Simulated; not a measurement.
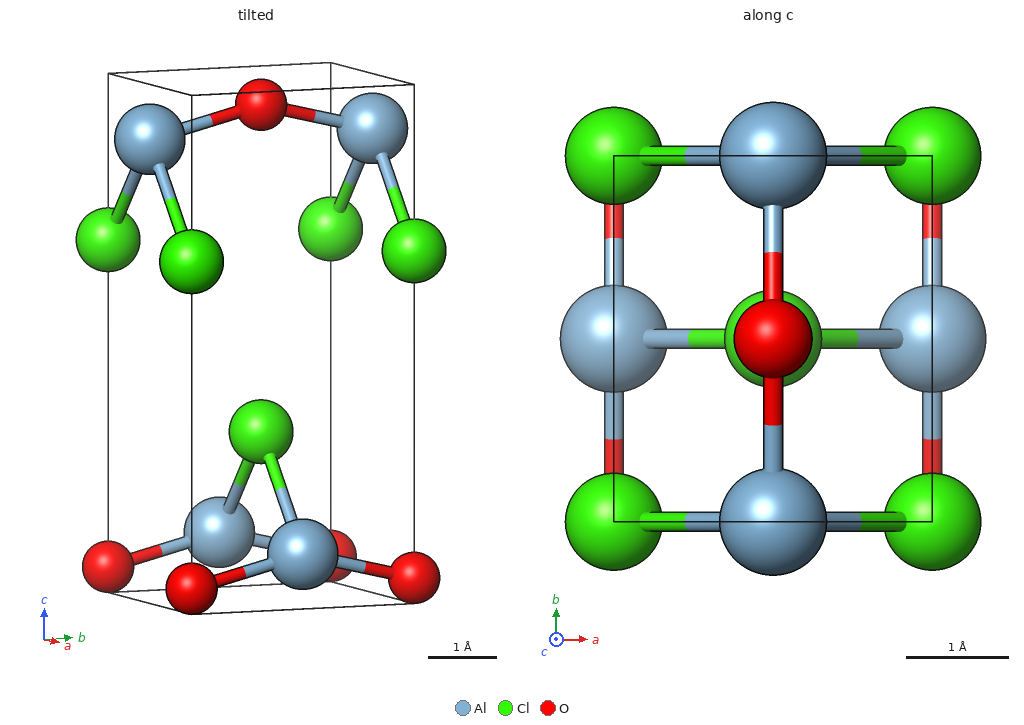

Ball-and-stick model, viewed slightly off an axis and along the c axis. The outline marks the conventional unit cell.

AlClO, space group Pmmn (No. 59), a = 3.143 Å, b = 3.611 Å, c = 7.784 Å, α = 90.00°, β = 90.00°, γ = 90.00°. The structure was taken from a structure as deposited in the Crystallography Open Database. Earlier steps of the study may have refined or changed the cell and positions. An electronic-structure calculation with the program was run on it.

This one geometry was computed with an electronic-structure code (DFT, plane waves, PAW) at six levels of theory: HSE06, Hartree-Fock, PBE0, PBE, LDA and r2SCAN.

Question: Which level gives the highest pressure at this volume, and what does that say about its equilibrium volume?

Answer: Highest: PBE (4.4 GPa), which points to the largest equilibrium volume. Lowest, with the smallest volume: LDA (-2.4 GPa). Levels within 0.5 GPa of each other can't be told apart.

Question: How does the band gap change with the level of theory?

Answer: LDA: a gap of 5.56 eV, indirect; PBE: a gap of 5.86 eV, indirect; r2SCAN: a gap of 6.70 eV, indirect; HSE06: a gap of 7.41 eV, indirect; PBE0: a gap of 8.16 eV, indirect; Hartree-Fock: a gap of 15.37 eV, indirect.

Question: Collect the results in a table.

Answer:
| level | cutoff (eV) | k-mesh of the run's cell | gap (eV) | pressure (GPa) |
| --- | --- | --- | --- | --- |
| HSE06 | 420 | 6×4×2 | 7.41 | 0.6 |
| Hartree-Fock | 420 | 6×4×2 | 15.37 | 0.5 |
| PBE0 | 420 | 6×4×2 | 8.16 | 0.6 |
| PBE | 420 | 8×8×4 | 5.86 | 4.4 |
| LDA | 420 | 8×8×4 | 5.56 | -2.4 |
| r2SCAN | 500 | 8×8×4 | 6.70 | 0.9 |

Gaps are taken on the k-mesh, the band path or extra points of each run.

Cost: 6 timed runs behind this (inputs of 6 atoms) needed 3.8 s to 2.1 min of wall time each (median 15 s), on 2 threads of AMD EPYC 7R13 (Zen 3), plus one NVIDIA H100 GPU for 3 of the runs. Among them: LDA single point, 3.8 s on 2 threads; PBE band structure, 4.5 s on 2 threads; HSE06 single point, 22 s on one NVIDIA H100 GPU, with 2 threads; PBE0 single point, 34 s on one NVIDIA H100 GPU, with 2 threads. The times give a sense of scale, and aren't a controlled comparison. The hosts were shared with other jobs. The program was a development build.
